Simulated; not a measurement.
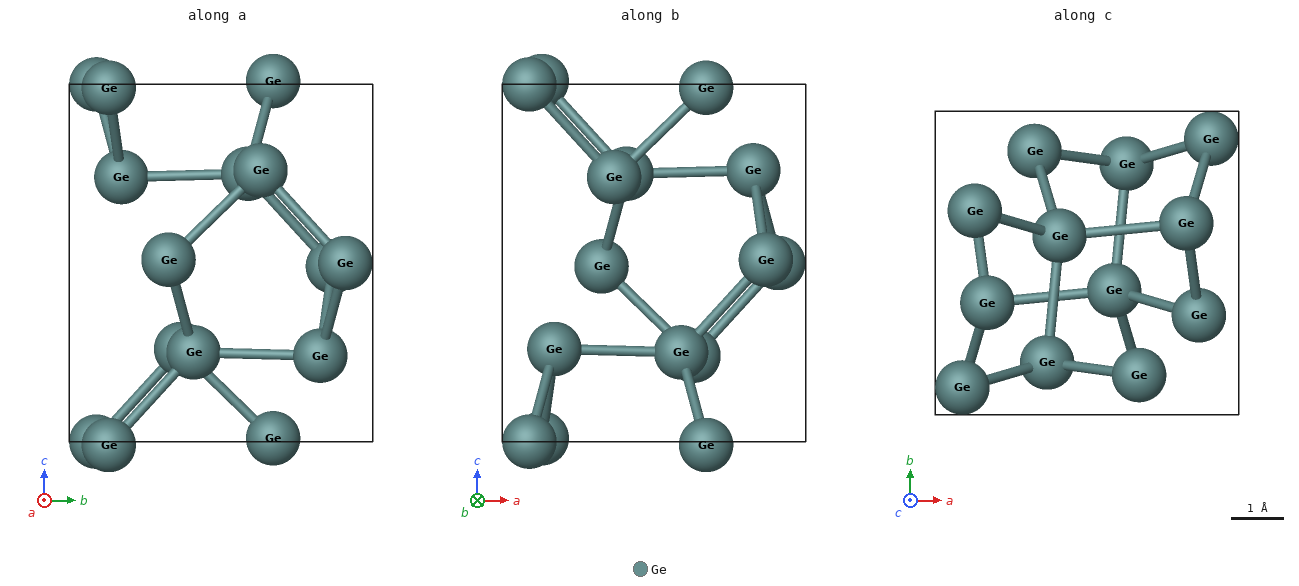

Structure drawing (ball-and-stick), viewed along the a axis, along the b axis and along the c axis. The outline marks the conventional unit cell.

Lattice: a = 5.93 Å, b = 5.93 Å, c = 6.98 Å, α = 90.00°, β = 90.00°, γ = 90.00°.

Question: What is the cell content?

Answer: 12 (germanium), counting shared atoms by their share.

Question: What is the Hermann-Mauguin symbol of the space group?

Answer: P4_32_12 (No. 96), with Ge on 4a and Ge on 8b.

Question: Which atoms are bonded to Ge?

Answer: Four Ge at about 2.5 Å.

The cell started as a structure as deposited in the Crystallography Open Database. The atoms were relaxed in a fixed cell with DFT, PBE, plane-wave PAW, scalar-relativistic, frozen cores.

The run behind this (12 atoms in its input) took 1.7 min (wall time) on one thread of Intel Xeon Platinum 8488C (Sapphire Rapids), with a peak memory of 0.95 GiB. The host was shared, so the time is rough. The program was a development build.
